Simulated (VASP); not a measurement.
## Energy of ScS along an even scaling of the cell

System: ScS (Fm-3m, 2 atoms in the cell).
Method: Kohn-Sham DFT of a periodic cell, PBE, VASP PAW PBE potentials, recommended, no spin polarisation (VASP 6.6.1).

The 7 runs differ only in the geometry, by an even scaling of the cell at fixed fractional positions. The structure derives from an entry of the Crystallography Open Database.

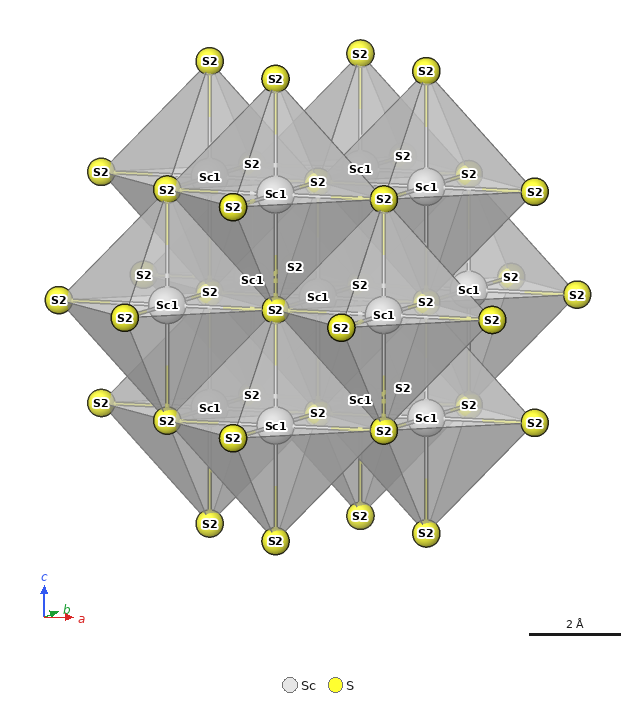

Figure 1. The structure of run 4 (polyhedral view of the cell 4 times as large as that of the calculation, set on its symmetry axes, seen slightly off an axis; polyhedra are completed across the faces of the cell; atoms are numbered from 1 in the order of the input).

### INCAR of run 4
```
PREC = Accurate
ENCUT = 520
EDIFF = 1E-7
ISMEAR = -1
SIGMA = 0.05
LREAL = False
LASPH = True
NELM = 100
ALGO = Normal
ISIF = 2
LWAVE = False
LCHARG = True
GGA = PE
LELF = True
LVHAR = True
NBANDS = 16
```

### KPOINTS of run 4
```
regular mesh
0
Gamma
  9 9 9
```

### POSCAR of run 4
```
ScS
1.0
    0.0000000000      2.5830000000      2.5830000000
    2.5830000000      0.0000000000      2.5830000000
    2.5830000000      2.5830000000      0.0000000000
Sc S
1 1
Direct
    0.5000000000      0.5000000000      0.5000000000
    0.0000000000      0.0000000000      0.0000000000
```

Command:
```bash
cat potpaw_PBE.64/Sc_sv/POTCAR potpaw_PBE.64/S/POTCAR > POTCAR
mpirun -np 1 vasp_std > vasp.out
```

Run 3 has the same physical settings and fractional positions; its lattice vectors (Å) are:
```
   0.000000    2.565664    2.565664
   2.565664    0.000000    2.565664
   2.565664    2.565664    0.000000
```

### Results, with one run withheld

```tsv
run	volume per atom (Å³)	free energy per atom, from the lowest run given (meV)	pressure (GPa)
1	16.199	52.80	11.41
2	16.544	31.29	8.45
3	16.889	?	?
4	17.233	5.80	3.39
5	17.578	0.67	1.22
6	17.923	0.00	−0.73
7	18.267	3.32	−2.48
```

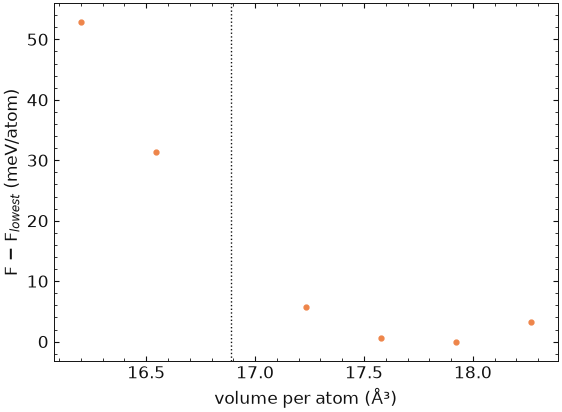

Figure 2. Free energy per atom of the runs given; the dotted line marks run 3.

Fit the runs given and predict run 3.

A cubic polynomial in V^(−2/3) (the Birch–Murnaghan form), fitted to the 6 runs given, misses them by at most 0.01 meV per atom. With x = V^(−2/3) − 0.14970 Å⁻², it reads F = 5.1247 + 3534.7 x + 5.8277e+05 x² + 3.8131e+05 x³ (meV per atom). At run 3 it gives 15.81 meV per atom, and the run itself gives 15.82. The slope of the fit gives a pressure −dF/dV of 5.88 GPa there, and the run prints 5.80 GPa. The two needn't agree exactly: the fit is approximate, and the printed stress carries an error of its own. The fit has its minimum at 17.805 Å³ per atom, where V d²F/dV² gives 99.7 GPa: the bulk modulus at this level, since symmetry fixes the shape and the positions.

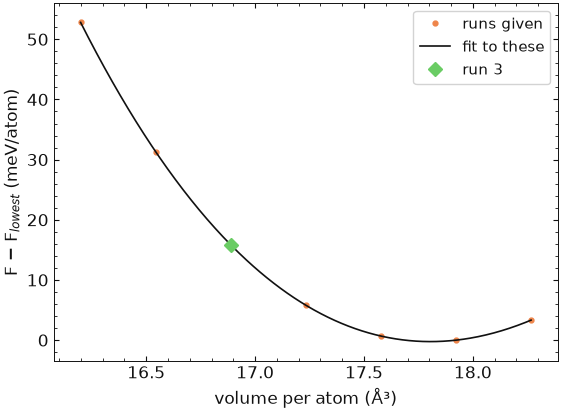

Figure 3. The fit and the withheld run.

### OSZICAR and lines of OUTCAR (run 3)
```
N       E                     dE             d eps       ncg     rms          rms(c)
DAV:   1     0.147212359072E+03    0.14721E+03   -0.80826E+03  1136   0.105E+03
DAV:   2    -0.805615965833E+01   -0.15527E+03   -0.14766E+03  1128   0.328E+02
DAV:   3    -0.153126982809E+02   -0.72565E+01   -0.71209E+01  1608   0.744E+01
DAV:   4    -0.154978812168E+02   -0.18518E+00   -0.18494E+00  1312   0.108E+01
DAV:   5    -0.155052025679E+02   -0.73214E-02   -0.73209E-02  1728   0.211E+00    0.102E+01
DAV:   6    -0.141276531289E+02    0.13775E+01   -0.30290E+00  1736   0.215E+01    0.466E+00
DAV:   7    -0.141005342840E+02    0.27119E-01   -0.19070E-01  1664   0.346E+00    0.313E+00
DAV:   8    -0.140980551606E+02    0.24791E-02   -0.56211E-02  1568   0.239E+00    0.173E+00
DAV:   9    -0.140918452071E+02    0.62100E-02   -0.11445E-02  1744   0.130E+00    0.546E-01
DAV:  10    -0.140918717816E+02   -0.26574E-04   -0.58493E-04  1280   0.186E-01    0.236E-01
DAV:  11    -0.140917931425E+02    0.78639E-04   -0.41557E-04  1760   0.232E-01    0.204E-02
DAV:  12    -0.140917879945E+02    0.51481E-05   -0.29538E-05  1648   0.608E-02    0.354E-02
DAV:  13    -0.140917874609E+02    0.53352E-06   -0.12509E-06  1440   0.846E-03    0.155E-02
DAV:  14    -0.140917873580E+02    0.10295E-06   -0.49028E-08   744   0.270E-03    0.990E-03
DAV:  15    -0.140917872767E+02    0.81239E-07   -0.95620E-08   808   0.379E-03
   1 F= -.14091787E+02 E0= -.14087681E+02  d E =-.821176E-02
[... from OUTCAR:]
  free energy    TOTEN  =       -14.09178728 eV
  energy without entropy =      -14.08357552  energy(sigma->0) =      -14.08768140
 E-fermi :   7.9700     XC(G=0): -10.9944     alpha+bet :-13.7555
  free  energy   TOTEN  =       -14.0917872767 eV
  energy  without entropy=      -14.0835755199  energy(sigma->0) =      -14.08768140
```

Notes: The cell holds an odd number of electrons but the run has no spin polarisation.

Wall time of the runs with 2 atoms in the input: PBE single point, 15 s; PBE equation of state (6 runs), 17 to 21 s each. They ran on one MPI rank of Intel Xeon Platinum 8488C (Sapphire Rapids). Each time covers all that its run computed. The hosts were shared with other jobs, which can slow a run.
